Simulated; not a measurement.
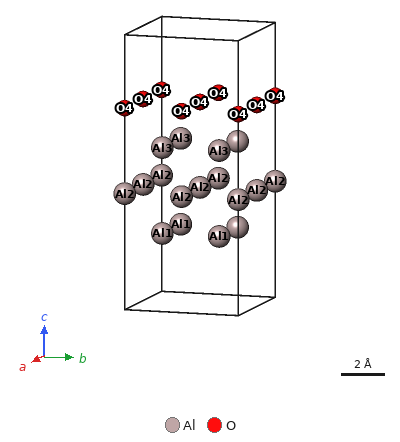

**Figure 1.** The structure (ball-and-stick view of the 2 × 2 repeat of the cell, with the vacuum cut short, seen slightly off an axis; atoms are numbered from 1 in the order of the input).

**Single-point calculation of Al$_{3}$O**

- system: Al$_{3}$O (slab, 4 atoms in the cell)
- method: DFT LDA, scalar-relativistic, plane waves, PAW, no spin polarisation

The structure derives from an entry of the Crystallography Open Database. Figures and captions count atoms from 1; the log counts them from 0 in places.

## The input
```yaml
crystal:
  lattice:
    - [2.8168432364, 0.0, 0.0]
    - [0.0, 2.8168432364, 0.0]
    - [0.0, 0.0, 21.1042970937]
  atoms:
    - { symbol: Al, position: [0.5, 0.5, 0.1895348602] }
    - { symbol: Al, position: [0.0, 0.0, 0.2867549192] }
    - { symbol: Al, position: [0.5, 0.5, 0.3840117042] }
    - { symbol: O, position: [1.0, 1.0, 0.4802006458] }
basis:
  ecutwfc: 420
kpoints:
  mp_grid: { grid: [9, 9, 1] }
hamiltonian:
  xc: lda
scf:
  occupations: { method: gaussian, width: 0.1 }
output:
  forces: true
  eigenvalues: true
  write_density: true
  write_potential: true
  elf: true
  volumetric_format: npy
efield:
  axis: 3
  dipole_correction: true
  ramp_width: 0.04
```

Hardware: 1 thread of Arm Neoverse V2, 24 GiB of memory available, shared host.

Command:
```bash
dft run input.yaml --threads 1 --pin off --max-ram 3072MiB --backend cpu --events-out ev --progress --plain --runs-dir out
```

## The program's output
```
Engine: dft, aarch64-unknown-linux-gnu
Pseudopotentials: kind: paw
Pseudopotential: Al, paw, valence charge 3, recommended cutoff 420 eV (normal), Al.paw
Pseudopotential: O, paw, valence charge 6, recommended cutoff 420 eV (normal), O.paw
Functional definition: SPW92
  exchange = slater_x
  correlation = pw_c
Crystal: 4 atoms, lattice volume = 167.454 Å³
Basis set: ecut = 420 eV, 3339 PW (Γ)
Bands: 12, of which v1, the nominal top of the filled ones, is band 8 counted from 1 (7 counted from 0)
Symmetry: 8 space group operations
Space group: P4mm (ITA 99), of the structure as read, at distance tolerance 5.5e-5 Å
k-points: 15 of 81
Non-local potential: Al, projectors of the file, l = 0: 2, l = 1: 2, l = 2: 1
Non-local potential: O, projectors of the file, l = 0: 2, l = 1: 2, l = 2: 1
PAW form: soft (Blöchl's): semilocal exchange-correlation on the pseudo side does not see the compensation charge
PAW frozen core: Al, regenerated for the run's functional, and the local potential with it (the file was generated under x = pbe(κ = 0.804, μ = 0.2195149727645171), c = pbe(β = 0.06672455060314922))
PAW frozen core: O, regenerated for the run's functional, and the local potential with it (the file was generated under x = pbe(κ = 0.804, μ = 0.2195149727645171), c = pbe(β = 0.06672455060314922))
PAW one-centre angular grid: Al, 110 points (default); XC on 64 Gauss nodes
PAW one-centre angular grid: O, 110 points (default); XC on 64 Gauss nodes
Initial density: superposition of atomic densities (neutral atoms: chi_scale 0, normalization atom), corrected by the library's trained network
Initial wavefunctions: pseudopotential atomic-orbital guess
Functional: x = slater, c = lda
SCF iter   1: F=—  HF=-2088.462643 eV  |F-HF|=—  |Δ(HF+E_count)|=         —  Δρ=4.30e-3  dr2=3.81e-2  ethr=1.77e-3  p=-0.215 e·Å  D=-2.32e-1 V/Å  ΔV_dip=4.89 eV  dr2_dipole=7.99e-5  V_vac-E_F(+/−)=9.13/4.23 eV  ⟨swp⟩=8.4  Hψ=1603  notcnv=0
efield: sawtooth ramp at fractional position 0.8149 (placed from the atoms, in the widest stretch of the axis that holds none; the zero of the levels goes with the place), width 0.0400; the density the first Hamiltonian is built on has a dipole p = -0.215 e·Å; the dipole correction subtracts the counter field D = -2.32e-1 V/Å, which shifts the + side's vacuum level by +4.89 eV against the − side's; the planar-averaged density in the ramp window peaks in size at 4.0e-5 e/Å³
preconditioner: auto → LDOS  [metal: Δε(μ)=0.072 eV  Ē_g=7.133 eV  σ=0.100 eV  W_gap=0.38  n_scr=12 (ndim 8)  ℏωp=11.1 eV  f_vac=0.528  D(μ)=3.28/eV (n_scr^D=12)  β→1.0]
SCF iter   2: F=—  HF=-2088.454988 eV  |F-HF|=—  |Δ(HF+E_count)|=   7.66e-3  Δρ=1.98e-3  dr2=1.08e-2  ethr=2.54e-4  p=-0.211 e·Å  D=-2.28e-1 V/Å  ΔV_dip=4.81 eV  dr2_dipole=2.19e-4  V_vac-E_F(+/−)=9.20/4.39 eV  ⟨swp⟩=2.1  Hψ=465  notcnv=0
SCF iter   3: F=—  HF=-2088.454138 eV  |F-HF|=—  |Δ(HF+E_count)|=   8.49e-4  Δρ=9.94e-4  dr2=3.18e-3  ethr=7.22e-5  p=-0.215 e·Å  D=-2.33e-1 V/Å  ΔV_dip=4.91 eV  dr2_dipole=6.38e-4  V_vac-E_F(+/−)=9.23/4.32 eV  ⟨swp⟩=2.6  Hψ=261  notcnv=0
SCF iter   4: F=—  HF=-2088.454061 eV  |F-HF|=—  |Δ(HF+E_count)|=   7.69e-5  Δρ=1.66e-4  dr2=1.29e-4  ethr=2.12e-5  p=-0.216 e·Å  D=-2.33e-1 V/Å  ΔV_dip=4.93 eV  dr2_dipole=6.41e-5  V_vac-E_F(+/−)=9.26/4.34 eV  ⟨swp⟩=1.9  Hψ=254  notcnv=0
SCF iter   5: F=—  HF=-2088.454102 eV  |F-HF|=—  |Δ(HF+E_count)|=   4.09e-5  Δρ=3.71e-5  dr2=3.45e-6  ethr=8.61e-7  p=-0.217 e·Å  D=-2.34e-1 V/Å  ΔV_dip=4.94 eV  dr2_dipole=9.86e-8  V_vac-E_F(+/−)=9.27/4.33 eV  ⟨swp⟩=1.7  Hψ=226  notcnv=0
SCF iter   6: F=—  HF=-2088.454108 eV  |F-HF|=—  |Δ(HF+E_count)|=   5.49e-6  Δρ=1.25e-5  dr2=3.14e-7  ethr=2.30e-8  p=-0.217 e·Å  D=-2.34e-1 V/Å  ΔV_dip=4.94 eV  dr2_dipole=3.78e-8  V_vac-E_F(+/−)=9.28/4.33 eV  ⟨swp⟩=2.4  Hψ=324  notcnv=0
SCF iter   7: F=-2088.454108 eV  HF=-2088.454108 eV  |F-HF|=4.18e-8  |Δ(HF+E_count)|=   2.53e-7  Δρ=4.96e-6  dr2=8.08e-8  ethr=6.67e-10  p=-0.217 e·Å  D=-2.34e-1 V/Å  ΔV_dip=4.94 eV  dr2_dipole=6.75e-9  V_vac-E_F(+/−)=9.28/4.33 eV  ⟨swp⟩=15.4  Hψ=1808  notcnv=0
SCF 1 converged in 7 iterations: F = -2088.454108 eV  dr2 = 8.08e-8
  greatest PAW one-centre occupation: 0.883 electrons in one spin orbital (limit 2), on the O atom at site 3 (counted from 0), in its partial waves of l = 0
```

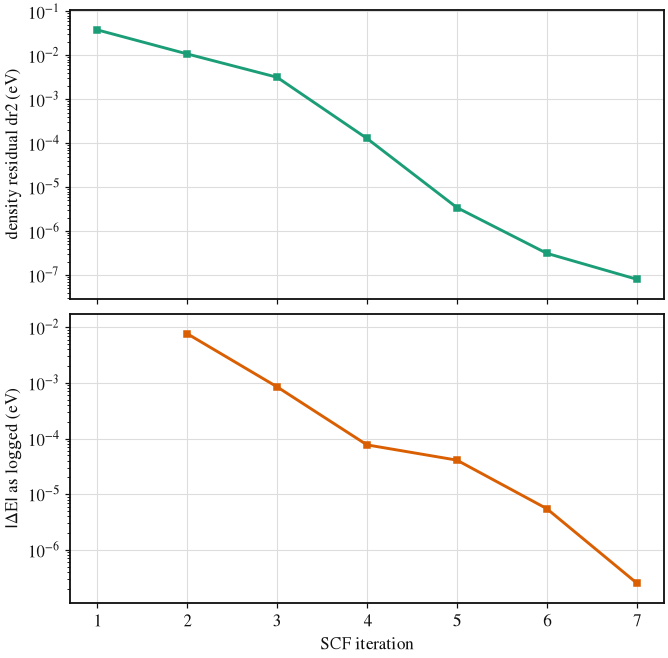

**Figure 2.** Convergence of the self-consistent field: density residual dr2 and size of the energy change against the SCF iteration. The residual falls at every step.

```
WARN: The output density's exchange-correlation potential varies sharply where the density is thin. Do not read a vacuum level from v_tot or v_xc, or from such a field of the output density. On a cell that repeats whose density bears no net charge and no dipole along the vacuum's axis use v_es (v_loc + v_h of the components); under efield.dipole_correction with no amplitude use v_es + v_field, which holds any external_charges[].barrier, or the levels of the report's work_function block, which leave it out; under a non-zero efield.amplitude the vacuum is tilted and has no level; on a cell that repeats and bears such a dipole with no correction it is tilted too, and efield.dipole_correction with no amplitude gives each side of its ramp a level where efield: is served; in a cell that repeats whose density bears a net charge (total_charge, or a fill off its count) it is curved and has none; of a slab under crystal.periodic whose density bears no net charge use v_es, which has a level on each side, short of where the two are joined; of another it falls or rises all the way out and has none; of a slab beside external_charges read slab_vacuum_level instead, which it has where they leave it neutral. The grid or the basis barely resolves most such structure, and the values can differ between equally converged runs; as a rule a tighter scf.convergence.dr2_threshold does not remove it. Where the density itself ripples (under the LDA too) a higher basis.ecutwfc lessens it. The files hold the spikes' plane waves up to the density's cutoff. Files: v_tot_of_output_density and the like, and their columns of v_z.tsv (output.write_potential); v_xc_of_output_density and the like, and their columns of v_comp_z.tsv (output.write_potential_components). Measured: with its Gaussian average of σ = 0.25 Å subtracted twice, the exchange-correlation potential is over 0.1 eV at 183 of the grid points where the equally averaged density (valence and model cores) is under 1e-3 e/Å³, and 0.226 eV at the most among them, at an averaged density of 7.7e-5 e/Å³. The input density's (outcome.potential() and, of a run that writes arrays, v_tot and v_xc) is over 0.1 eV, so measured, at 208 points of its own thin density, 0.227 eV at the most. See output.write_potential in the manual, Limitations
SCF converged after 7 iterations
Free energy (F): -2088.454108 eV
Harris-Foulkes:  -2088.454108 eV  (|F-HF|=4.18e-8)
Internal energy: -2088.437444 eV  (E = F + TS)
E sigma→0 (E₀):  -2088.445776 eV
Entropy (-TS):   -0.016664 eV (-4.166 meV/atom)
Fermi energy:    -2.013045 eV
Dipole field:    D = -0.234106 V/Å  (p = -0.216645 e·Å, saw-weighted, corrected)
Work function:   Φ+ = 9.2751 eV   Φ− = 4.3345 eV
Levels:          The Fermi level and band energies are counted from a zero that moves with the ramp; work functions are not
--- Per-component energies (eV) ---
  E_band       = -102.645051
  E_kinetic    = 227.350452
  E_local      = -3709.415559  (includes V_loc(G=0)·N_el)
  E_nonlocal   = 82.891286
  E_hartree    = 1756.193155
  E_xc         = -184.008152
  E_vxc        = -172.659751  (∫ρ·V_xc dr)
  E_paw        = -1473.908308  (= ΣΔE_a)
  E_vpaw       = -45.425088  (= ΣTr[D̂ρ^β])
  E_aug_tail   = 0.002196  (compensation charges beyond the density's cutoff)
  E_efield     = 0.025359  (sawtooth field / dipole correction)
  E_vefield    = 2.220119  (∫n·V_field dr)
  E_ewald      = 1212.168057
  E_core_change = 0.264071  (= ΣΔE_core)
  E_smearing   = -0.016664  (= −TS)
  E_closure    = 0.000000  (closes the sum)
  Σ components = -2088.454108   (vs F -2088.454108, Δ=0.00e0)
--- Forces (eV/Å), atoms counted from 1 ---
  atom   1  Al     0.00000000     0.00000000    -0.15580802
  atom   2  Al    -0.00000000     0.00000000     0.20811213
  atom   3  Al     0.00000000     0.00000000     3.18920053
  atom   4  O      0.00000000     0.00000000    -3.24064584
  max |Σ_I F_I| component: 8.59e-4 eV/Å
--- Band table (eV; the first three rows and the last of 15) ---
  k-point 0: bands = ["-17.7721", "-12.5734", "-10.2572", "-6.8535", "-4.1720", "-1.8761", "-1.8761", "-1.7326", "1.0107", "2.7086", "4.0290", "4.2536"]
  k-point 1: bands = ["-17.7159", "-12.3463", "-10.0363", "-6.6478", "-4.0246", "-2.2848", "-1.8481", "-1.5443", "1.1167", "1.3632", "2.9470", "3.3690"]
  k-point 2: bands = ["-17.5691", "-11.6672", "-9.3770", "-6.0497", "-3.6417", "-3.0756", "-1.7929", "-1.7766", "-1.1440", "0.4472", "1.8671", "3.4721"]
  k-point 14: bands = ["-16.8679", "-5.5484", "-4.2688", "-3.9983", "-3.6389", "-3.1543", "-2.8197", "-2.3951", "-1.8376", "-1.2786", "-0.3201", "0.2461"]
```

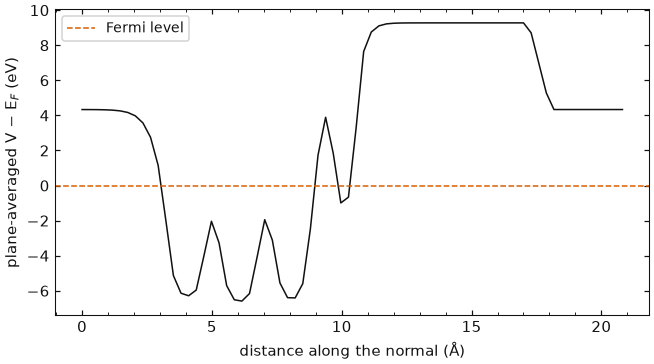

**Figure 3.** Plane average of the electrostatic potential energy of an electron across the cell, from the Fermi level. The vacuum level lies 9.28 eV above the Fermi level on the upper side and 4.33 eV on the lower.

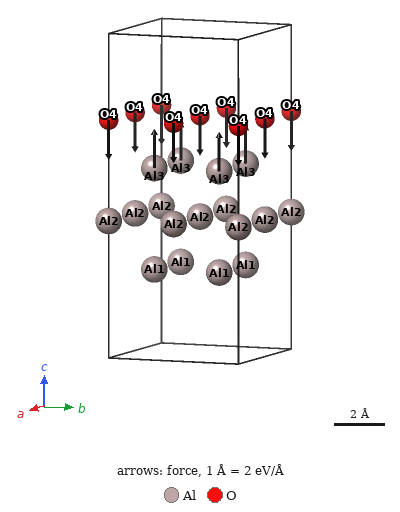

**Figure 4.** Forces on the atoms as black arrows (ball-and-stick view of the 2 × 2 repeat of the cell, with the vacuum cut short, seen slightly off an axis; atoms are numbered from 1 in the order of the input); the smallest are left out. The largest act on O4 (3.24 eV/Å); Al3 (3.19 eV/Å). The geometry is not a stationary point of this energy.

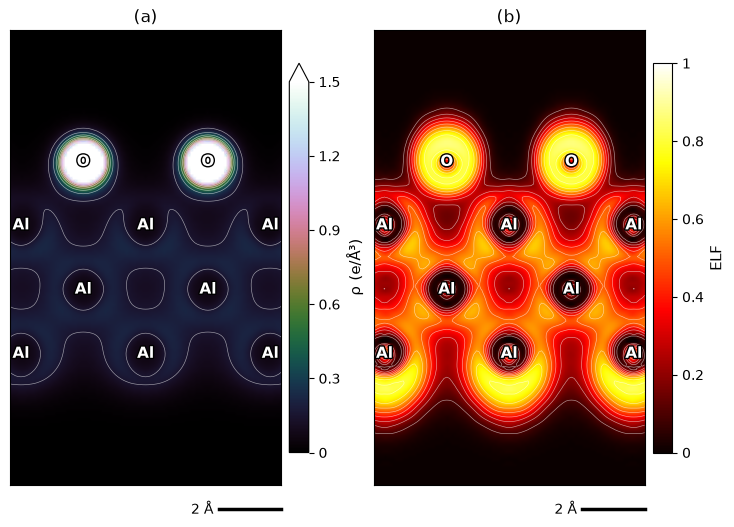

**Figure 5.** (a) valence electron density; (b) ELF on the (110) plane of the calculation cell, a cut from vacuum to vacuum. The section cuts through Al and O sites. Al–Al (2.86 Å): ρ at the midpoint is about 0.2 e/Å³; the ELF is about 0.60 at the midpoint (no localised pair between them). The density dies away to nearly zero in the vacuum. The plotted fields are those of the smooth pseudo-waves, so they aren't physical inside the PAW spheres.

## Key numbers

```json
{"quantity": "outcome", "value": "converged"}
{"quantity": "electrons treated", "value": "15"}
{"quantity": "free energy", "value": "−2088.4541 eV"}
{"quantity": "work function, top face", "value": "9.28 eV"}
{"quantity": "work function, bottom face", "value": "4.33 eV"}
{"quantity": "Fermi energy", "value": "−2.013 eV"}
{"quantity": "gap on the k-point mesh", "value": "none (metallic)"}
{"quantity": "work function (upper face)", "value": "9.28 eV"}
{"quantity": "largest force (length of the vector)", "value": "3.241 eV/Å"}
{"quantity": "wall time", "value": "3.7 s"}
{"quantity": "peak memory", "value": "0.3 GiB"}
```

## Notes

The program warns: the exchange-correlation potential is rough where the density is thin. The cell holds an odd number of electrons but the run has no spin polarisation.
